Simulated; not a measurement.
Ta5Si3

Input

```
crystal:
  lattice:
    - [-3.2788537337, 3.2788537337, 5.964000016]
    - [3.2788537337, -3.2788537337, 5.964000016]
    - [3.2788537337, 3.2788537337, -5.964000016]
  atoms:
    - { symbol: Ta, position: [0.8148358445, 0.3148358445, 0.8292793612] }
    - { symbol: Ta, position: [0.3148358445, 0.4855564833, 0.5] }
    - { symbol: Ta, position: [0.4855564833, 0.9855564833, 0.1707206388] }
    - { symbol: Ta, position: [0.9855564833, 0.8148358445, 0.5] }
    - { symbol: Ta, position: [0.6851641555, 0.5144435167, 0.5] }
    - { symbol: Ta, position: [0.1851641555, 0.6851641555, 0.1707206388] }
    - { symbol: Ta, position: [0.0144435167, 0.1851641555, 0.5] }
    - { symbol: Ta, position: [0.5144435167, 0.0144435167, 0.8292793612] }
    - { symbol: Ta, position: [0.0, 0.0, 0.0] }
    - { symbol: Ta, position: [0.5, 0.5, 0.0] }
    - { symbol: Si, position: [0.25, 0.25, 0.0] }
    - { symbol: Si, position: [0.75, 0.75, 0.0] }
    - { symbol: Si, position: [0.8697893106, 0.3697893106, 0.2395786213] }
    - { symbol: Si, position: [0.3697893106, 0.1302106894, 0.5] }
    - { symbol: Si, position: [0.1302106894, 0.6302106894, 0.7604213787] }
    - { symbol: Si, position: [0.6302106894, 0.8697893106, 0.5] }
basis:
  ecutwfc: 420
kpoints:
  mp_grid: { grid: [8, 8, 8] }
hamiltonian:
  xc: lda
scf:
  occupations: { method: gaussian, width: 0.1 }
output:
  forces: true
  stress: true
  eigenvalues: true
  write_density: true
  write_potential: true
  elf: true
  volumetric_format: npy
relax:
  adjacent_minimum: "off"
  f_tol: 0.005
  max_steps: 50
  cell: { stress_tol: 0.05 }
```

Run with:

```sh
dft run input.yaml --threads 4 --pin off --max-ram 10240MiB --backend cpu --events-out ev --progress --plain --runs-dir out
```

Below, planes, directions and counts refer to the conventional cell (a = 6.46 Å, b = 6.46 Å, c = 11.73 Å, α = 90.00°, β = 90.00°, γ = 90.00°).

The fields are those of the run's last geometry, not of the input's.

Space group I4/mcm.

The calculation used DFT LDA, scalar-relativistic, plane waves, PAW.

What will maps of the valence pseudo-density and electron localisation function show?

Si–Si (2.38 Å): the density is about 0.45 e/Å³ at the midpoint; the ELF peaks at about 0.65 between the atoms.
Ta–Ta (2.81 Å): ρ at the midpoint is about 0.37 e/Å³; the ELF is about 0.45 at the midpoint.

Does the calculation give a band gap?

It has no gap at the Fermi level at this level of theory.

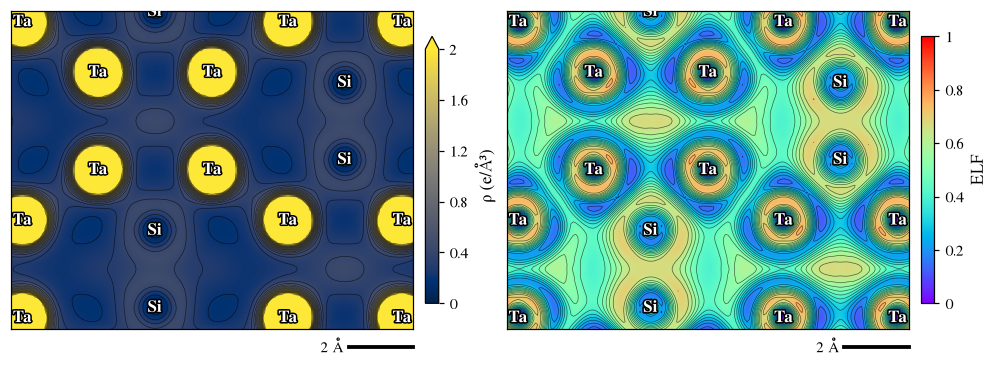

Computed valence pseudo-density and electron localisation function on the (110) plane of the conventional cell, in this order. 

The LDA cell relaxation behind this (16 atoms in its input) took 4.1 min on 4 threads of Intel Xeon Platinum 8259CL (Skylake/Cascade Lake), with a peak memory of 1.6 GiB. The host was shared with other jobs. The program was a development build.
